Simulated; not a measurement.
**Run report: AlCu, geometry relaxation (part 2 of 2)**

Continued. System: AlCu (Pm-3m, 2 atoms in the cell). Method: DFT PBEsol, scalar-relativistic, plane waves, PAW, no spin polarisation; cutoff 420 eV, 14×14×14 k-mesh, Gaussian smearing of 0.1 eV. The structure derives from a Materials Project entry.

Geometry of the input (Å; fractional positions):
```
2.9975  0.0000  0.0000
0.0000  2.9975  0.0000
0.0000  0.0000  2.9975
Al 0.0000  0.0000  0.0000
Cu 0.5000  0.5000  0.5000
```

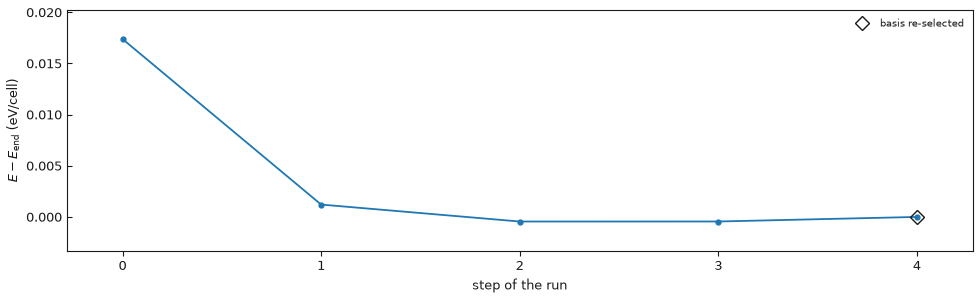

Progress of the relaxation, step by step (the first geometry is step 0 here and step 1 in the log).

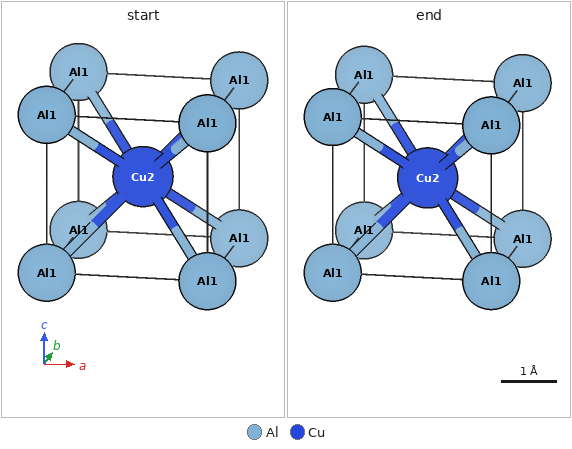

Before (left) and after (right) the relaxation, at one scale (ball-and-stick view of the cell of the calculation, seen slightly off an axis). Over 3 geometry steps the energy falls by 17.8 meV per cell of the calculation. All forces vanish by symmetry, so only the cell relaxes. Pressure: −4.85 GPa at the start and 0.00 GPa at the end. The atoms keep their places relative to the cell (all moves are under 0.005 Å). Cell: a = b = c 2.998 → 2.956 Å (−1.4 %). Volume −4.1 %. Distances before and after: Al1–Cu2 2.596 → 2.560 Å. The space group stays Pm-3m (No. 221). A last SCF at the same geometry on a re-selected plane-wave basis shifts the energy by +0.4 meV per cell of the calculation. (Atoms are counted from 1 in the order of the input.)

```
basis re-selected at this cell: Δ(F+E_penalty+E_count) = +4.467e-4 eV, ΔP = -0.004 GPa vs the last step (what re-selecting the basis moved, of the pressure what is left beyond the Pulay correction that the steps carried, after the strain that the cell walked since its last selection, with what the two solves' SCF thresholds leave and, on support functions, any second-order correction that the steps lacked; it is no measure of the basis error at this ecutwfc). The dense FFT grid was sized anew with the basis: this SCF ran on 20×20×20 points, the steps before it on 24×24×24, so part of this shift can come from that change (see relax.cell in the input reference). This SCF's stress stands 2.03e-3 GPa from its target on what of the cell is left free (relax.cell.stress_tol is 5.00e-2 GPa) and its largest allowed force component is 6.28e-30 eV/Å (relax.f_tol is 5.00e-3 eV/Å): within both
SCF converged after 6 iterations
Free energy (F): -7113.631704 eV
Harris-Foulkes:  -7113.631704 eV  (|F-HF|=1.82e-12)
Internal energy: -7113.628279 eV  (E = F + TS)
E sigma→0 (E₀):  -7113.629991 eV
Entropy (-TS):   -0.003425 eV (-1.712 meV/atom)
Fermi energy:    13.650311 eV
--- Per-component energies (eV) ---
  E_band       = -421.452244
  E_kinetic    = 325.199216
  E_local      = -5148.694840  (includes V_loc(G=0)·N_el)
  E_nonlocal   = 398.420781
  E_hartree    = 2299.385568
  E_xc         = -129.948972
  E_vxc        = -146.579525  (∫ρ·V_xc dr)
  E_paw        = -2078.588843  (= ΣΔE_a)
  E_vpaw       = -448.569316  (= ΣTr[D̂ρ^β])
  E_aug_tail   = 0.000304  (compensation charges beyond the density's cutoff)
  E_ewald      = -2779.626834
  E_core_change = 0.225341  (= ΣΔE_core)
  E_smearing   = -0.003425  (= −TS)
  E_closure    = 0.000000  (closes the sum)
  Σ components = -7113.631704   (vs F -7113.631704, Δ=0.00e0)
--- Forces (eV/Å), atoms counted from 1 ---
  atom   1  Al    -0.00000000    -0.00000000    -0.00000000
  atom   2  Cu     0.00000000    -0.00000000     0.00000000
  max |Σ_I F_I| component: 1.27e-29 eV/Å
--- Stress (GPa, compression-positive) ---
       -0.002034      -0.000000      -0.000000
       -0.000000      -0.002034       0.000000
       -0.000000       0.000000      -0.002034
  P = ⅓ Tr σ = -0.0020 GPa (-0.020 kbar)
--- Band table (eV; the first three rows and the last of 120) ---
  k-point 0: bands = ["-100.1760", "-57.6861", "-57.6861", "-57.6861", "1.8111", "8.5588", "8.5588", "9.6605", "9.6605", "9.6605", "17.5634", "17.5634", "17.5634", "20.0250", "20.0250"]
  k-point 1: bands = ["-100.1760", "-57.6865", "-57.6860", "-57.6860", "1.8999", "8.5631", "8.5727", "9.6347", "9.6347", "9.6634", "16.5300", "17.6711", "17.6711", "20.0535", "20.9040"]
  k-point 2: bands = ["-100.1759", "-57.6879", "-57.6859", "-57.6859", "2.1654", "8.5631", "8.6120", "9.5640", "9.5640", "9.6713", "14.8561", "17.9874", "17.9874", "20.1379", "22.0112"]
  k-point 119: bands = ["-100.1745", "-57.6940", "-57.6940", "-57.6940", "7.9974", "7.9974", "7.9974", "10.0897", "10.0897", "14.2751", "14.2751", "14.2751", "15.7611", "15.9610", "15.9610"]
--- Relaxed structure (4 steps of the walk, 4 accepted, 1 SCFs on fresh bases) ---
  F+E_penalty+E_count = -7113.63170361 eV   max|allowed force component| = 6.278e-30 eV/Å   (the final SCF, on the basis selected at the relaxed cell)
  cell:  # Å, volume = 25.8294 Å³
    - [2.9560037106850583, -2.6882772140405166e-34, -3.871921659028505e-34]
    - [-1.2037062152420232e-35, 2.9560037106850583, 0.0]
    - [1.2638915260041235e-34, 0.0, 2.9560037106850583]
  atoms:
    - { symbol: Al, position: [-8.566801942933114e-35, -7.027454718815755e-36, -8.03137682150337e-36] }
    - { symbol: Cu, position: [0.5, 0.5, 0.5] }
```

**Trajectory as extended XYZ (Å, eV, eV/Å), 5 frames, from step=1 to step=5**
```
2
Lattice="2.9975 0.0000 0.0000 0.0000 2.9975 0.0000 0.0000 0.0000 2.9975" Properties=species:S:1:pos:R:3:forces:R:3 step=1 energy=-7113.61431 pressure_GPa=-4.85
Al    0.0000    0.0000    0.0000    0.0000   0.0000   0.0000
Cu    1.4988    1.4988    1.4988    0.0000   0.0000   0.0000
2
Lattice="2.9681 0.0000 0.0000 0.0000 2.9681 0.0000 0.0000 0.0000 2.9681" Properties=species:S:1:pos:R:3:forces:R:3 step=2 energy=-7113.63049 pressure_GPa=-1.52
Al    0.0000    0.0000    0.0000    0.0000   0.0000   0.0000
Cu    1.4840    1.4840    1.4840    0.0000   0.0000   0.0000
2
Lattice="2.9551 0.0000 0.0000 0.0000 2.9551 0.0000 0.0000 0.0000 2.9551" Properties=species:S:1:pos:R:3:forces:R:3 step=3 energy=-7113.63215 pressure_GPa=0.12
Al    0.0000    0.0000    0.0000    0.0000   0.0000   0.0000
Cu    1.4775    1.4775    1.4775    0.0000   0.0000   0.0000
2
Lattice="2.9560 0.0000 0.0000 0.0000 2.9560 0.0000 0.0000 0.0000 2.9560" Properties=species:S:1:pos:R:3:forces:R:3 step=4 energy=-7113.63215 pressure_GPa=0.00
Al    0.0000    0.0000    0.0000    0.0000   0.0000   0.0000
Cu    1.4780    1.4780    1.4780    0.0000   0.0000   0.0000
2
Lattice="2.9560 0.0000 0.0000 0.0000 2.9560 0.0000 0.0000 0.0000 2.9560" Properties=species:S:1:pos:R:3:forces:R:3 step=5 energy=-7113.63170 pressure_GPa=-0.00
Al    0.0000    0.0000    0.0000    0.0000   0.0000   0.0000
Cu    1.4780    1.4780    1.4780    0.0000   0.0000   0.0000
```

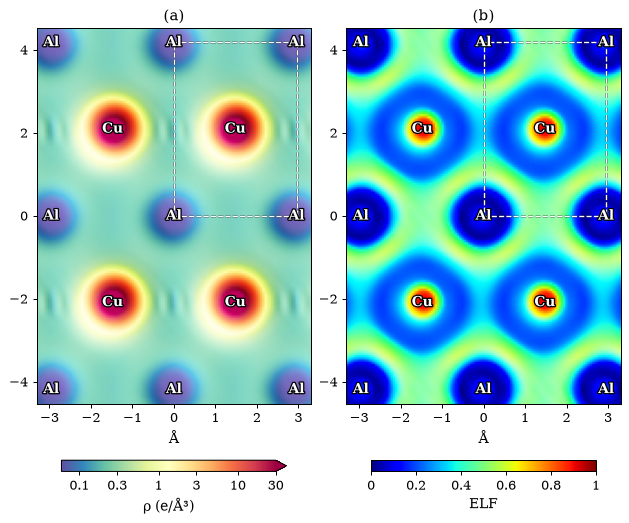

(a) valence charge density (pseudo); (b) electron localisation function on the (101) plane of the conventional cell. The section cuts through Al and Cu sites. Al–Cu (2.56 Å): the density is about 0.27 e/Å³ at the midpoint; the ELF is about 0.45 at the midpoint (nearly free electrons, as in a simple metal). Away from the nuclei the density in this plane falls to 0.17 e/Å³ at its lowest. The strong features right at Cu lie inside the PAW spheres (semicore, d or f shells) and say nothing about bonding. In a PAW calculation such maps are meaningful between the atoms, not at the nuclei.

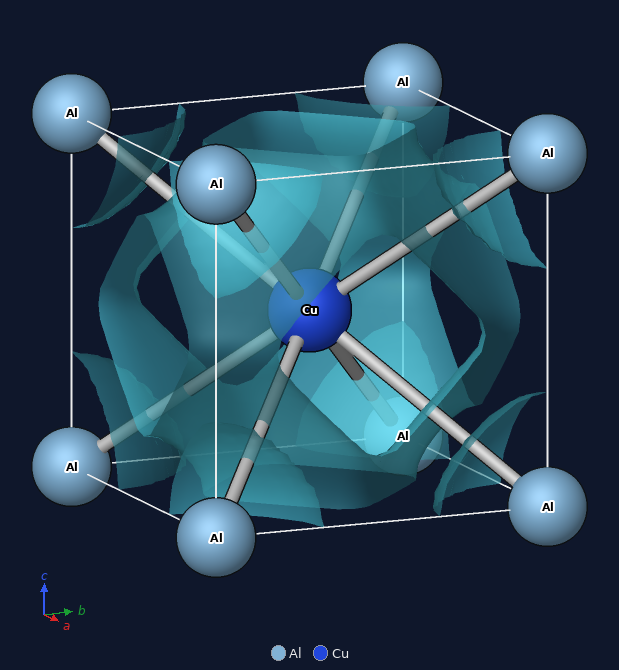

Isosurface of the ELF at 0.45 (cyan), seen slightly off an axis. Core shells and regions of very low density are left out. Sticks mark near contacts. The outline is the cell set on symmetry axes. Values along some short contacts: Al–Cu (2.56 Å): the ELF is about 0.45 at the midpoint, which marks nearly free electrons, as in a simple metal.

**Summary**

```json
{"quantity": "outcome", "value": "converged"}
{"quantity": "space group (tolerance 0.01 Å)", "value": "Pm-3m (221)"}
{"quantity": "electrons treated", "value": "22"}
{"quantity": "free energy", "value": "−7113.6317 eV"}
{"quantity": "Fermi energy", "value": "13.650 eV"}
{"quantity": "gap on the k-point mesh", "value": "none (metallic)"}
{"quantity": "pressure", "value": "0.00 GPa"}
{"quantity": "final volume", "value": "25.83 Å³"}
{"quantity": "largest force (length of the vector) at the end", "value": "under 0.001 eV/Å"}
{"quantity": "final cell", "value": "a = 2.956 Å, b = 2.956 Å, c = 2.956 Å, α = 90.00°, β = 90.00°, γ = 90.00°"}
{"quantity": "wall time", "value": "19 s (CPU time 32 s)"}
{"quantity": "peak memory", "value": "0.38 GiB"}
```
